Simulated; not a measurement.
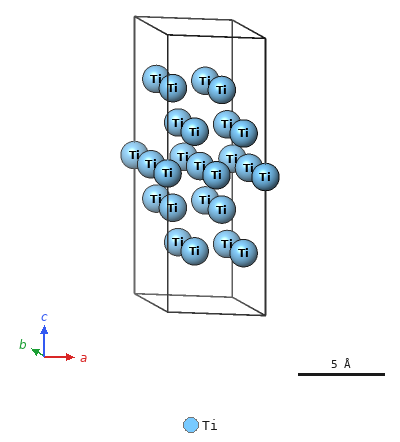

*The input geometry (spheres-only view of the 2 × 2 repeat of the cell, with the vacuum cut short, seen slightly off an axis).*

# Ti: geometry relaxation (part 1 of 2)

Ti (slab, 5 atoms in the cell), computed with DFT r2SCAN, scalar-relativistic, plane waves, PAW, no spin polarisation.

The structure derives from an entry of the Crystallography Open Database. It belongs to a series of runs on one base structure; here: (1 1 1) slab, atoms relaxed.

### Output
```
Engine: dft, x86_64-unknown-linux-gnu
Pseudopotentials: kind: paw
Pseudopotential: Ti, paw, valence charge 12, recommended cutoff 500 eV (meta_gga), Ti.paw
Functional definition: r2SCAN
  parameter k0 = 0.174
  parameter k1 = 0.065
  parameter a1 = 4.9479
  exchange = r2scan_x(k0 = k0, k1 = k1, a1 = a1)
  correlation = r2scan_c
Crystal: 5 atoms, lattice volume = 179.175 Å³
Basis set: ecut = 500 eV, 4529 PW (Γ), exchange–correlation on 96×96×720 points (64 copies of the dense FFT grid, shifted against one another)
Bands: 36, of which v1, the nominal top of the filled ones, is band 30 counted from 1 (29 counted from 0)
Symmetry: 6 space group operations
k-points: 19 of 144 (time reversal used)
Non-local potential: Ti, projectors of the file, l = 0: 3, l = 1: 2, l = 2: 3, l = 3: 1
PAW form: soft (Blöchl's): semilocal exchange-correlation on the pseudo side does not see the compensation charge
PAW frozen core: Ti, regenerated for the run's functional (the file was generated under x = pbe(κ = 0.804, μ = 0.2195149727645171), c = pbe(β = 0.06672455060314922))
PAW one-centre angular grid: Ti, 590 points (default); XC on 160 Gauss nodes
Initial density: superposition of atomic densities (neutral atoms: chi_scale 0, normalization atom), corrected by the library's trained network
Initial wavefunctions: pseudopotential atomic-orbital guess
Functional: x = r2scan, c = r2scan; τ floored in thin density (d = 2e-4 eV/Å³)
SCF iter   1: F=—  HF=-12519.564882 eV  |F-HF|=—  |Δ(HF+E_count)|=         —  Δρ=1.70e-2  dr2=4.60e0  dr2_τ=5.79e-2  ethr=1.77e-3  p=0.000 e·Å  D=1.62e-13 V/Å  ΔV_dip=-0.00 eV  dr2_dipole=6.97e-6  V_vac-E_F(+/−)=4.12/4.12 eV  ⟨swp⟩=8.1  Hψ=3171  notcnv=0
efield: sawtooth ramp at fractional position 0.9800 (placed from the atoms, in the widest stretch of the axis that holds none; the zero of the levels goes with the place), width 0.0400; the density the first Hamiltonian is built on has a dipole p = 0.000 e·Å; the dipole correction subtracts the counter field D = 1.62e-13 V/Å, which shifts the + side's vacuum level by -0.00 eV against the − side's; the planar-averaged density in the ramp window peaks in size at 1.2e-4 e/Å³
preconditioner: auto → LDOS  [metal: Δε(μ)=0.025 eV  Ē_g=2.328 eV  σ=0.100 eV  W_gap=0.14  n_scr=16 (ndim 8)  ℏωp=12.4 eV  f_vac=0.451  D(μ)=8.72/eV (n_scr^D=100)  β→1.0]
SCF iter   2: F=—  HF=-12519.583603 eV  |F-HF|=—  |Δ(HF+E_count)|=   1.87e-2  Δρ=1.03e-2  dr2=3.30e-1  dr2_τ=2.72e-2  ethr=1.77e-3  p=0.000 e·Å  D=2.04e-5 V/Å  ΔV_dip=-0.00 eV  dr2_dipole=1.07e-5  V_vac-E_F(+/−)=4.48/4.48 eV  ⟨swp⟩=3.4  Hψ=1560  notcnv=0  defer=8
SCF iter   3: F=—  HF=-12519.572857 eV  |F-HF|=—  |Δ(HF+E_count)|=   1.07e-2  Δρ=2.92e-3  dr2=4.16e-2  dr2_τ=9.11e-4  ethr=5.50e-4  p=0.000 e·Å  D=6.78e-6 V/Å  ΔV_dip=-0.00 eV  dr2_dipole=2.36e-7  V_vac-E_F(+/−)=4.45/4.45 eV  ⟨swp⟩=3.5  Hψ=1507  notcnv=0  defer=8
SCF iter   4: F=—  HF=-12519.569449 eV  |F-HF|=—  |Δ(HF+E_count)|=   3.41e-3  Δρ=6.62e-4  dr2=3.74e-3  dr2_τ=1.72e-5  ethr=6.93e-5  p=0.000 e·Å  D=1.14e-5 V/Å  ΔV_dip=-0.00 eV  dr2_dipole=4.37e-8  V_vac-E_F(+/−)=4.55/4.55 eV  ⟨swp⟩=2.1  Hψ=845  notcnv=0  defer=8
SCF iter   5: F=—  HF=-12519.569813 eV  |F-HF|=—  |Δ(HF+E_count)|=   3.64e-4  Δρ=2.53e-4  dr2=3.41e-4  dr2_τ=6.82e-6  ethr=6.23e-6  p=0.000 e·Å  D=1.90e-5 V/Å  ΔV_dip=-0.00 eV  dr2_dipole=2.43e-7  V_vac-E_F(+/−)=4.61/4.61 eV  ⟨swp⟩=2.3  Hψ=886  notcnv=0  defer=8
SCF iter   6: F=—  HF=-12519.569843 eV  |F-HF|=—  |Δ(HF+E_count)|=   3.04e-5  Δρ=1.52e-4  dr2=1.08e-4  dr2_τ=4.85e-6  ethr=5.69e-7  p=0.000 e·Å  D=1.11e-5 V/Å  ΔV_dip=-0.00 eV  dr2_dipole=2.16e-13  V_vac-E_F(+/−)=4.64/4.64 eV  ⟨swp⟩=2.4  Hψ=886  notcnv=0  defer=8
SCF iter   7: F=—  HF=-12519.569863 eV  |F-HF|=—  |Δ(HF+E_count)|=   1.97e-5  Δρ=6.09e-5  dr2=3.06e-5  dr2_τ=5.64e-7  ethr=1.80e-7  p=0.000 e·Å  D=5.25e-6 V/Å  ΔV_dip=-0.00 eV  dr2_dipole=8.98e-9  V_vac-E_F(+/−)=4.65/4.65 eV  ⟨swp⟩=2.1  Hψ=864  notcnv=0  defer=8
SCF iter   8: F=-12519.569864 eV  HF=-12519.569866 eV  |F-HF|=1.18e-6  |Δ(HF+E_count)|=   3.02e-6  Δρ=1.63e-5  dr2=2.30e-6  dr2_τ=2.78e-8  ethr=1.67e-8  p=0.000 e·Å  D=3.14e-6 V/Å  ΔV_dip=-0.00 eV  dr2_dipole=6.95e-10  V_vac-E_F(+/−)=4.66/4.66 eV  ⟨swp⟩=17.8  Hψ=6624  notcnv=0
SCF 1 converged in 8 iterations: F = -12519.569864 eV  dr2 = 2.30e-6
  greatest PAW one-centre occupation: 1.000 electrons in one spin orbital (limit 2), on the Ti atom at site 0 (counted from 0), in its partial waves of l = 1
relax step   1: F+E_penalty+E_count = -12519.56986447 eV  Δ(F+E_penalty+E_count) = +0.000e0 eV  max|allowed force component| = 5.325e-1 eV/Å  Δτ_max = 0.0000 Å  (8 SCF iters, dr2 threshold 1.00e-5 eV, accepted)
Initial density: handed on by an earlier stage of this run
Initial wavefunctions: those handed on with the density
SCF iter   1: F=—  HF=-12519.110963 eV  |F-HF|=—  |Δ(HF+E_count)|=         —  Δρ=2.22e-2  dr2=4.58e0  dr2_τ=4.70e0  ethr=3.10e-3  p=0.000 e·Å  D=3.14e-6 V/Å  ΔV_dip=-0.00 eV  dr2_dipole=2.68e-8  V_vac-E_F(+/−)=4.68/4.68 eV  ⟨swp⟩=6.7  Hψ=2506  notcnv=0  defer=2
efield: sawtooth ramp at fractional position 0.9800 (handed on by an earlier solve), width 0.0400; the density the first Hamiltonian is built on has a dipole p = 0.000 e·Å; the dipole correction subtracts the counter field D = 3.14e-6 V/Å, which shifts the + side's vacuum level by -0.00 eV against the − side's; the planar-averaged density in the ramp window peaks in size at 2.2e-6 e/Å³
preconditioner: auto → LDOS  [metal: Δε(μ)=0.014 eV  Ē_g=2.411 eV  σ=0.100 eV  W_gap=0.08  n_scr=16 (ndim 8)  ℏωp=12.4 eV  f_vac=0.467  D(μ)=7.84/eV (n_scr^D=86)  β→1.0]
SCF iter   2: F=—  HF=-12519.670995 eV  |F-HF|=—  |Δ(HF+E_count)|=   5.60e-1  Δρ=1.21e-2  dr2=2.02e0  dr2_τ=4.29e-2  ethr=3.10e-3  p=0.000 e·Å  D=5.26e-6 V/Å  ΔV_dip=-0.00 eV  dr2_dipole=1.20e-7  V_vac-E_F(+/−)=4.20/4.20 eV  ⟨swp⟩=3.3  Hψ=1293  notcnv=0  defer=8
SCF iter   3: F=—  HF=-12519.625401 eV  |F-HF|=—  |Δ(HF+E_count)|=   4.56e-2  Δρ=3.33e-3  dr2=1.27e-1  dr2_τ=9.83e-4  ethr=3.10e-3  p=-0.000 e·Å  D=-5.17e-7 V/Å  ΔV_dip=0.00 eV  dr2_dipole=7.44e-8  V_vac-E_F(+/−)=4.48/4.48 eV  ⟨swp⟩=2.1  Hψ=841  notcnv=0  defer=8
SCF iter   4: F=—  HF=-12519.628201 eV  |F-HF|=—  |Δ(HF+E_count)|=   2.80e-3  Δρ=1.62e-3  dr2=7.61e-3  dr2_τ=4.39e-4  ethr=2.12e-4  p=0.000 e·Å  D=2.07e-6 V/Å  ΔV_dip=-0.00 eV  dr2_dipole=8.97e-9  V_vac-E_F(+/−)=4.50/4.50 eV  ⟨swp⟩=2.0  Hψ=915  notcnv=0  defer=6
SCF iter   5: F=—  HF=-12519.628948 eV  |F-HF|=—  |Δ(HF+E_count)|=   7.47e-4  Δρ=3.60e-4  dr2=3.85e-4  dr2_τ=3.04e-5  ethr=1.27e-5  p=0.000 e·Å  D=1.51e-6 V/Å  ΔV_dip=-0.00 eV  dr2_dipole=4.51e-9  V_vac-E_F(+/−)=4.52/4.52 eV  ⟨swp⟩=2.6  Hψ=1202  notcnv=0  defer=6
SCF iter   6: F=—  HF=-12519.628980 eV  |F-HF|=—  |Δ(HF+E_count)|=   3.26e-5  Δρ=1.56e-4  dr2=8.27e-5  dr2_τ=2.16e-6  ethr=6.41e-7  p=0.000 e·Å  D=8.99e-7 V/Å  ΔV_dip=-0.00 eV  dr2_dipole=4.03e-10  V_vac-E_F(+/−)=4.53/4.53 eV  ⟨swp⟩=2.9  Hψ=1032  notcnv=0  defer=6
SCF iter   7: F=-12519.629008 eV  HF=-12519.629013 eV  |F-HF|=4.73e-6  |Δ(HF+E_count)|=   3.28e-5  Δρ=4.76e-5  dr2=1.17e-5  dr2_τ=3.65e-7  ethr=2.95e-8  p=0.000 e·Å  D=2.41e-7 V/Å  ΔV_dip=-0.00 eV  dr2_dipole=7.37e-13  V_vac-E_F(+/−)=4.54/4.54 eV  ⟨swp⟩=15.8  Hψ=6420  notcnv=0
SCF 2 converged in 7 iterations: F = -12519.629008 eV  dr2 = 1.17e-5
  greatest PAW one-centre occupation: 1.000 electrons in one spin orbital (limit 2), on the Ti atom at site 1 (counted from 0), in its partial waves of l = 1
relax step   2: F+E_penalty+E_count = -12519.62900811 eV  Δ(F+E_penalty+E_count) = -5.914e-2 eV  max|allowed force component| = 4.369e-1 eV/Å  Δτ_max = 0.1926 Å  (7 SCF iters, dr2 threshold 1.77e-5 eV, accepted)
iter 1 solved again at ethr=1.08e-3 eV; its pass at ethr=3.10e-3 eV (dr2=6.49e-1 eV) is discarded
SCF iter   1: F=—  HF=-12519.322132 eV  |F-HF|=—  |Δ(HF+E_count)|=         —  Δρ=8.52e-3  dr2=6.75e-1  dr2_τ=6.58e-1  ethr=1.08e-3  p=0.000 e·Å  D=2.41e-7 V/Å  ΔV_dip=-0.00 eV  dr2_dipole=1.43e-9  V_vac-E_F(+/−)=4.50/4.50 eV  ⟨swp⟩=1.1  Hψ=2407  notcnv=0  defer=5
efield: sawtooth ramp at fractional position 0.9800 (handed on by an earlier solve), width 0.0400; the density the first Hamiltonian is built on has a dipole p = 0.000 e·Å; the dipole correction subtracts the counter field D = 2.41e-7 V/Å, which shifts the + side's vacuum level by -0.00 eV against the − side's; the planar-averaged density in the ramp window peaks in size at 4.8e-6 e/Å³
preconditioner: auto → LDOS  [metal: Δε(μ)=0.005 eV  Ē_g=2.315 eV  σ=0.100 eV  W_gap=0.03  n_scr=16 (ndim 8)  ℏωp=12.4 eV  f_vac=0.458  D(μ)=8.73/eV (n_scr^D=100)  β→1.0]
SCF iter   2: F=—  HF=-12519.662770 eV  |F-HF|=—  |Δ(HF+E_count)|=   3.41e-1  Δρ=4.73e-3  dr2=1.76e-1  dr2_τ=4.57e-3  ethr=1.08e-3  p=0.000 e·Å  D=9.78e-7 V/Å  ΔV_dip=-0.00 eV  dr2_dipole=9.60e-10  V_vac-E_F(+/−)=4.75/4.75 eV  ⟨swp⟩=2.7  Hψ=987  notcnv=0  defer=5
SCF iter   3: F=—  HF=-12519.662417 eV  |F-HF|=—  |Δ(HF+E_count)|=   3.53e-4  Δρ=1.42e-3  dr2=1.34e-2  dr2_τ=2.61e-4  ethr=2.93e-4  p=0.000 e·Å  D=2.35e-6 V/Å  ΔV_dip=-0.00 eV  dr2_dipole=3.51e-9  V_vac-E_F(+/−)=4.63/4.63 eV  ⟨swp⟩=2.3  Hψ=1005  notcnv=0  defer=5
SCF iter   4: F=—  HF=-12519.662240 eV  |F-HF|=—  |Δ(HF+E_count)|=   1.77e-4  Δρ=5.62e-4  dr2=8.12e-4  dr2_τ=3.48e-5  ethr=2.23e-5  p=0.000 e·Å  D=1.05e-6 V/Å  ΔV_dip=-0.00 eV  dr2_dipole=3.32e-12  V_vac-E_F(+/−)=4.65/4.65 eV  ⟨swp⟩=2.6  Hψ=1137  notcnv=0  defer=5
SCF iter   5: F=—  HF=-12519.662147 eV  |F-HF|=—  |Δ(HF+E_count)|=   9.30e-5  Δρ=1.44e-4  dr2=5.46e-5  dr2_τ=1.55e-6  ethr=1.35e-6  p=0.000 e·Å  D=8.34e-7 V/Å  ΔV_dip=-0.00 eV  dr2_dipole=1.94e-10  V_vac-E_F(+/−)=4.65/4.65 eV  ⟨swp⟩=2.3  Hψ=1163  notcnv=0  defer=8
SCF iter   6: F=—  HF=-12519.662154 eV  |F-HF|=—  |Δ(HF+E_count)|=   7.50e-6  Δρ=7.73e-5  dr2=1.76e-5  dr2_τ=6.27e-7  ethr=1.99e-8  p=0.000 e·Å  D=2.81e-7 V/Å  ΔV_dip=-0.00 eV  dr2_dipole=1.31e-12  V_vac-E_F(+/−)=4.65/4.65 eV  ⟨swp⟩=19.2  Hψ=7835  notcnv=0
SCF iter   7: F=-12519.662158 eV  HF=-12519.662158 eV  |F-HF|=2.28e-7  |Δ(HF+E_count)|=   3.99e-6  Δρ=2.22e-5  dr2=1.82e-6  dr2_τ=5.58e-8  ethr=1.99e-8  p=0.000 e·Å  D=1.61e-7 V/Å  ΔV_dip=-0.00 eV  dr2_dipole=1.65e-13  V_vac-E_F(+/−)=4.65/4.65 eV  ⟨swp⟩=14.8  Hψ=6530  notcnv=0
SCF 3 converged in 7 iterations: F = -12519.662158 eV  dr2 = 1.82e-6
  greatest PAW one-centre occupation: 1.000 electrons in one spin orbital (limit 2), on the Ti atom at site 4 (counted from 0), in its partial waves of l = 1
relax step   3: F+E_penalty+E_count = -12519.66215810 eV  Δ(F+E_penalty+E_count) = -3.315e-2 eV  max|allowed force component| = 2.451e-2 eV/Å  Δτ_max = 0.0714 Å  (7 SCF iters, dr2 threshold 1.19e-5 eV, accepted)
SCF iter   1: F=—  HF=-12519.659580 eV  |F-HF|=—  |Δ(HF+E_count)|=         —  Δρ=7.72e-4  dr2=1.24e-2  dr2_τ=4.80e-3  ethr=8.27e-5  p=0.000 e·Å  D=1.61e-7 V/Å  ΔV_dip=-0.00 eV  dr2_dipole=1.44e-10  V_vac-E_F(+/−)=4.65/4.65 eV  ⟨swp⟩=2.0  Hψ=1076  notcnv=0  defer=2
efield: sawtooth ramp at fractional position 0.9800 (handed on by an earlier solve), width 0.0400; the density the first Hamiltonian is built on has a dipole p = 0.000 e·Å; the dipole correction subtracts the counter field D = 1.61e-7 V/Å, which shifts the + side's vacuum level by -0.00 eV against the − side's; the planar-averaged density in the ramp window peaks in size at 5.0e-6 e/Å³
preconditioner: auto → LDOS  [metal: Δε(μ)=0.027 eV  Ē_g=2.322 eV  σ=0.100 eV  W_gap=0.15  n_scr=16 (ndim 8)  ℏωp=12.4 eV  f_vac=0.458  D(μ)=8.77/eV (n_scr^D=100)  β→1.0]
SCF iter   2: F=—  HF=-12519.662372 eV  |F-HF|=—  |Δ(HF+E_count)|=   2.79e-3  Δρ=3.94e-4  dr2=1.93e-3  dr2_τ=4.20e-5  ethr=2.07e-5  p=0.000 e·Å  D=1.41e-7 V/Å  ΔV_dip=-0.00 eV  dr2_dipole=4.61e-11  V_vac-E_F(+/−)=4.63/4.63 eV  ⟨swp⟩=1.1  Hψ=837  notcnv=0  defer=2
SCF iter   3: F=—  HF=-12519.662374 eV  |F-HF|=—  |Δ(HF+E_count)|=   1.47e-6  Δρ=8.59e-5  dr2=2.36e-5  dr2_τ=1.78e-6  ethr=3.21e-6  p=0.000 e·Å  D=1.05e-7 V/Å  ΔV_dip=-0.00 eV  dr2_dipole=2.21e-12  V_vac-E_F(+/−)=4.64/4.64 eV  ⟨swp⟩=1.9  Hψ=802  notcnv=0  defer=2
SCF iter   4: F=—  HF=-12519.662305 eV  |F-HF|=—  |Δ(HF+E_count)|=   6.89e-5  Δρ=4.63e-5  dr2=1.19e-5  dr2_τ=2.58e-7  ethr=3.93e-8  p=0.000 e·Å  D=1.34e-7 V/Å  ΔV_dip=-0.00 eV  dr2_dipole=2.66e-12  V_vac-E_F(+/−)=4.64/4.64 eV  ⟨swp⟩=2.9  Hψ=1214  notcnv=0  defer=2
SCF iter   5: F=—  HF=-12519.662304 eV  |F-HF|=—  |Δ(HF+E_count)|=   7.02e-7  Δρ=1.16e-5  dr2=5.74e-7  dr2_τ=1.06e-8  ethr=1.99e-8  p=0.000 e·Å  D=1.25e-7 V/Å  ΔV_dip=-0.00 eV  dr2_dipole=2.99e-14  V_vac-E_F(+/−)=4.64/4.64 eV  ⟨swp⟩=2.1  Hψ=854  notcnv=0  defer=2
SCF iter   6: F=—  HF=-12519.662304 eV  |F-HF|=—  |Δ(HF+E_count)|=   7.66e-8  Δρ=4.57e-6  dr2=1.02e-7  dr2_τ=3.58e-9  ethr=1.67e-10  p=0.000 e·Å  D=9.66e-8 V/Å  ΔV_dip=-0.00 eV  dr2_dipole=3.92e-13  V_vac-E_F(+/−)=4.64/4.64 eV  ⟨swp⟩=14.1  Hψ=5314  notcnv=0
SCF iter   7: F=-12519.662304 eV  HF=-12519.662304 eV  |F-HF|=1.52e-8  |Δ(HF+E_count)|=   1.42e-8  Δρ=1.62e-6  dr2=2.85e-8  dr2_τ=3.64e-10  ethr=1.67e-10  p=0.000 e·Å  D=7.06e-8 V/Å  ΔV_dip=-0.00 eV  dr2_dipole=1.66e-15  V_vac-E_F(+/−)=4.64/4.64 eV  ⟨swp⟩=10.2  Hψ=4218  notcnv=0
SCF 4 converged in 7 iterations: F = -12519.662304 eV  dr2 = 2.85e-8
relax step   4: F+E_penalty+E_count = -12519.66230408 eV  Δ(F+E_penalty+E_count) = -1.460e-4 eV  max|allowed force component| = 8.302e-4 eV/Å  Δτ_max = 0.0063 Å  (7 SCF iters, accepted)
iter 1 solved again at ethr=4.68e-11 eV; its pass at ethr=3.10e-3 eV (dr2=2.81e-8 eV) is discarded
SCF iter   1: F=—  HF=-12519.662304 eV  |F-HF|=—  |Δ(HF+E_count)|=         —  Δρ=1.62e-6  dr2=2.85e-8  dr2_τ=3.64e-10  ethr=4.68e-11  p=0.000 e·Å  D=7.06e-8 V/Å  ΔV_dip=-0.00 eV  dr2_dipole=2.15e-15  V_vac-E_F(+/−)=4.64/4.64 eV  ⟨swp⟩=1.0  Hψ=2986  notcnv=0
efield: sawtooth ramp at fractional position 0.9800 (kept from the solve that this one continues, or follows in the run), width 0.0400; the density the first Hamiltonian is built on has a dipole p = 0.000 e·Å; the dipole correction subtracts the counter field D = 7.06e-8 V/Å, which shifts the + side's vacuum level by -0.00 eV against the − side's; the planar-averaged density in the ramp window peaks in size at 5.0e-6 e/Å³
preconditioner: auto → LDOS  [metal: Δε(μ)=0.021 eV  Ē_g=2.321 eV  σ=0.100 eV  W_gap=0.12  n_scr=16 (ndim 8)  ℏωp=12.4 eV  f_vac=0.458  D(μ)=8.81/eV (n_scr^D=100)  β→1.0]
SCF iter   2: F=-12519.662304 eV  HF=-12519.662304 eV  |F-HF|=1.34e-8  |Δ(HF+E_count)|=   6.07e-9  Δρ=1.19e-6  dr2=1.65e-8  dr2_τ=2.01e-10  ethr=4.68e-11  p=0.000 e·Å  D=6.58e-8 V/Å  ΔV_dip=-0.00 eV  dr2_dipole=1.15e-14  V_vac-E_F(+/−)=4.64/4.64 eV  ⟨swp⟩=9.4  Hψ=4085  notcnv=0
SCF 5 converged in 2 iterations: F = -12519.662304 eV  dr2 = 1.65e-8
```

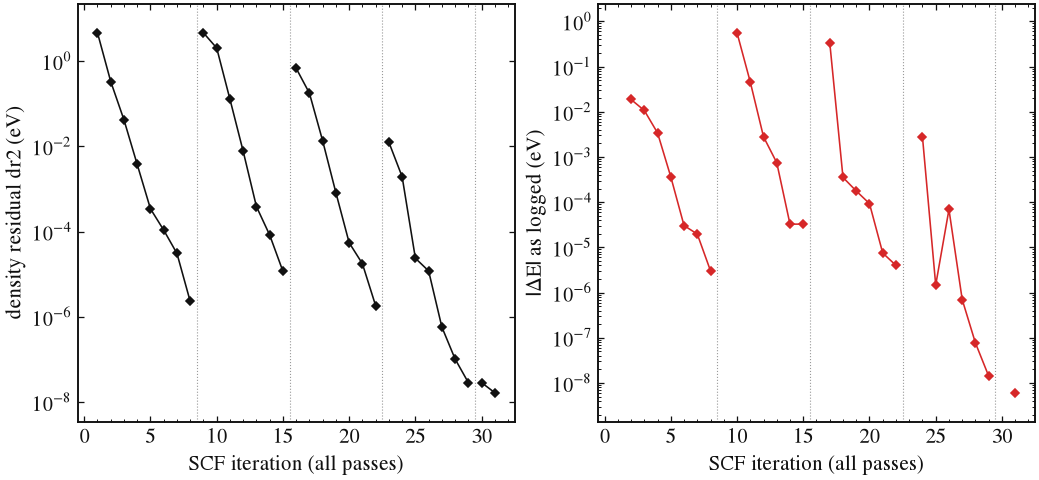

*Convergence of the self-consistent field: density residual dr2 and size of the energy change against the SCF iteration. Dotted lines part the SCF passes that the log prints in full.*

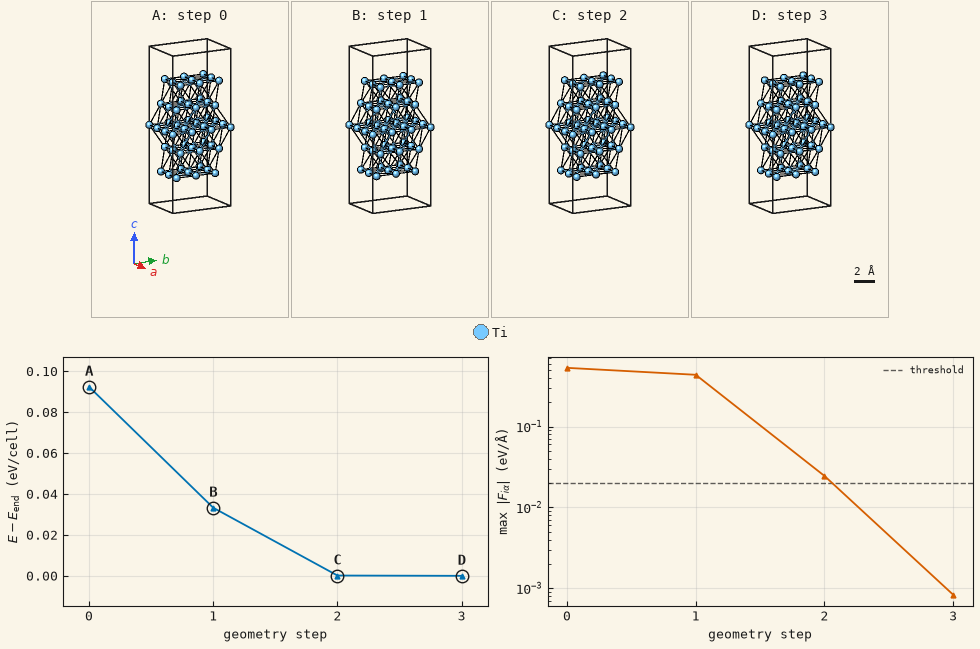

*Frames of the relaxation (ball-and-stick view of the 3 × 3 repeat of the cell, with the vacuum cut short, seen slightly off an axis) above the curves, on which the letters mark them (the first geometry is step 0 here and step 1 in the log).*

A run of the r2SCAN relaxation behind this (5 atoms in its input) needed 61 s (wall time) on one thread of Intel Xeon 6975P-C (Granite Rapids), with a peak memory of 0.92 GiB. The command was `dft run input.yaml --threads 1 --pin off --max-ram 2560MiB --backend cpu --events-out ev --progress --plain --runs-dir out`. The host was shared, so the time is rough. The program was a development build.
